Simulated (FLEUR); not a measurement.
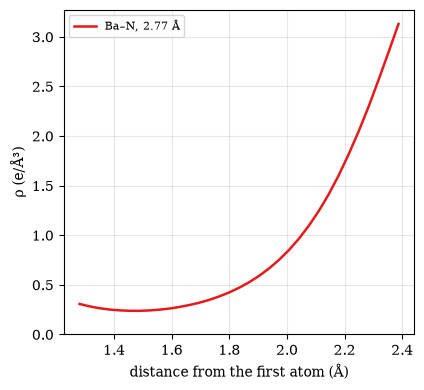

Figure 1: Ba2N. Total electron density along straight lines between neighbouring atoms. The curves leave out the atomic cores.

Space group R-3m.

Computed with Kohn-Sham DFT of a periodic cell, PBE, all-electron (FLEUR MaX-R8.1 (later development tree)).

```yaml
crystal:
  lattice:
    - [4.02900, 0.00000, 0.00000]
    - [-2.01450, 3.48922, 0.00000]
    - [0.00000, 0.00000, 22.42500]
  atoms:
    - { symbol: Ba, position: [0.66667, 0.33333, 0.06686] }
    - { symbol: Ba, position: [0.33333, 0.66667, 0.40020] }
    - { symbol: Ba, position: [0.00000, 0.00000, 0.73353] }
    - { symbol: Ba, position: [0.00000, 0.00000, 0.26647] }
    - { symbol: Ba, position: [0.66667, 0.33333, 0.59980] }
    - { symbol: Ba, position: [0.33333, 0.66667, 0.93314] }
    - { symbol: N, position: [0.00000, 0.00000, 0.00000] }
    - { symbol: N, position: [0.66667, 0.33333, 0.33333] }
    - { symbol: N, position: [0.33333, 0.66667, 0.66667] }
```

Question: What can be read from the curves?

Answer: Ba–N (2.77 Å): the density is about 0.25 e/Å³ at the midpoint.

The PBE single point behind this (3 atoms in its input) took 11 min on one thread of Arm Neoverse V1. The command was `inpgen -f crystal.txt -profile fastHighL; fleur_MPI`. The host was shared with other jobs, which can slow a run.
